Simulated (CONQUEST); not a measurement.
# A series of single points on GaN

System: GaN (F-43m, 4 atoms in the cell).
Method: Kohn-Sham DFT of a periodic cell, PBEsol, PseudoDojo NC PBEsol, no spin polarisation (CONQUEST 1.3).

The 7 runs differ only in the geometry, by an even scaling of the cell at fixed fractional positions. The structure derives from a Materials Project entry.

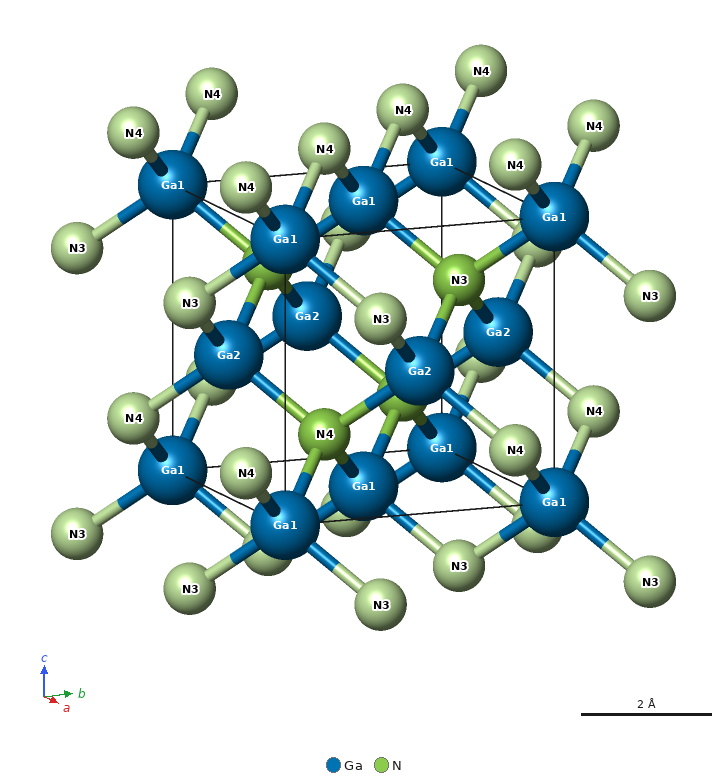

Figure 1. The structure of run 4 (ball-and-stick view of the cell 2 times as large as that of the calculation, set on its symmetry axes, seen slightly off an axis; neighbours outside the cell are drawn fainter; atoms are numbered from 1 in the order of the input). An atom can appear more than once, as a periodic image.

### Input of run 4
```
IO.Title GaN
IO.Coordinates coords.dat
IO.FractionalAtomicCoords T
IO.Iprint 2
IO.Iprint_init 1
General.NumberOfSpecies 2
General.PseudopotentialType hamann
AtomMove.TypeOfRun static
AtomMove.FullStress T
Grid.PointsAlongX 36
Grid.PointsAlongY 36
Grid.PointsAlongZ 48
DM.SolutionMethod diagon
Diag.MPMesh T
Diag.GammaCentred T
Diag.MPMeshX 8
Diag.MPMeshY 8
Diag.MPMeshZ 6
Diag.kT 0.00183747
minE.SCTolerance 1e-6
SC.MaxIters 100
IO.AtomChargeOutput T
%block ChemicalSpeciesLabel
1 69.720 Ga
2 14.010 N
%endblock
```

Command:
```bash
OMP_NUM_THREADS=1 Conquest
```

Lattice vectors (Å) and fractional positions of run 4:
```
   3.186931    0.000000    0.000000
   0.000000    3.186931    0.000000
   0.000000    0.000000    4.507001
Ga  0.000000  0.000000  0.000000
Ga  0.500000  0.500000  0.500000
N   0.000000  0.500000  0.750000
N   0.500000  0.000000  0.250000
```

Run 3 has the same physical settings and fractional positions; its lattice vectors (Å) are:
```
   3.165542    0.000000    0.000000
   0.000000    3.165542    0.000000
   0.000000    0.000000    4.476752
```

### Results, with one run withheld

```csv
run,volume per atom (Å³),"free energy per atom, from the lowest run given (meV)",pressure (GPa),gap on the mesh (eV)
1,10.757,40.12,16.51,2.23
2,10.986,19.93,11.65,2.08
3,11.215,?,?,?
4,11.444,1.00,2.46,1.79
5,11.673,0.00,−1.13,1.66
6,11.902,3.78,−4.11,1.52
7,12.131,11.99,−7.65,1.39
```

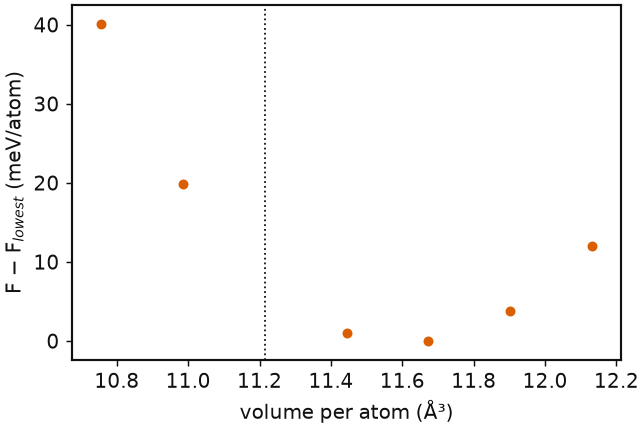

Figure 2. Free energy per atom of the runs given; the dotted line marks run 3.

Estimate the energy of run 3 from the others.

A cubic polynomial in V^(−2/3) (the Birch–Murnaghan form), fitted to the 6 runs given, misses them by at most 0.12 meV per atom. With x = V^(−2/3) − 0.19668 Å⁻², it reads F = 0.58862 + 1152 x + 3.8885e+05 x² + 2.1638e+06 x³ (meV per atom). At run 3 it gives 7.28 meV per atom, and the run itself gives 7.15. The slope of the fit gives a pressure −dF/dV of 6.59 GPa there, and the run prints 6.10 GPa. The two needn't agree exactly: the fit is approximate, and the printed stress carries an error of its own. The fit has its minimum at 11.597 Å³ per atom, where V d²F/dV² gives 177 GPa: the bulk modulus at this level, since symmetry fixes the shape and the positions. The gap on the mesh goes, without turning, from 2.23 eV in run 1 to 1.39 eV in run 7; run 3 has 1.94 eV. These are gaps of this functional on this mesh, which can miss the band edges; they aren't the measured gap.

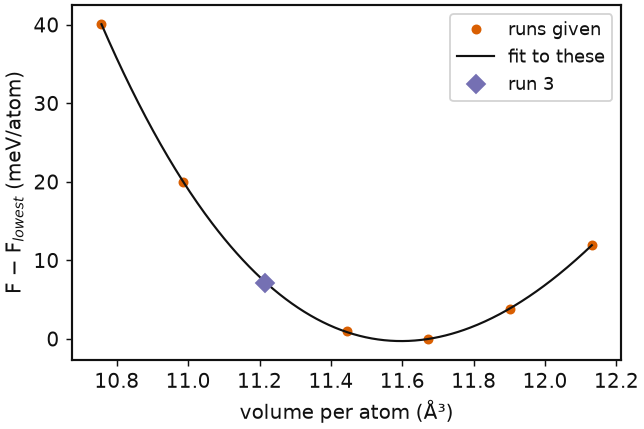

Figure 3. The fit and the withheld run.

### Some lines of the output (run 3)
```
[...]
      Using Fermi-Dirac smearing
          DFT Total Energy                 :      -173.187806303413851 Ha
          DFT Total Energy                 :      -173.375349434964335 Ha
          DFT Total Energy                 :      -173.416705537332888 Ha
          DFT Total Energy                 :      -173.416918599564639 Ha
          DFT Total Energy                 :      -173.416924133965210 Ha
          DFT Total Energy                 :      -173.416924143249588 Ha
          DFT Total Energy                 :      -173.416924143824104 Ha
      |* DFT total energy        =      -173.416924143824104 Ha
    force: Average pressure:      6.09901549 GPa
```

Notes: With a small basis of atomic orbitals these values can differ much from converged plane-wave results.

Cost: 7 timed runs behind this (PBEsol equation of state) took 99 s to 2.1 min of wall time each (median 1.9 min), on one thread of Intel Xeon 6975P-C (Granite Rapids). The hosts were shared, so the times are rough.
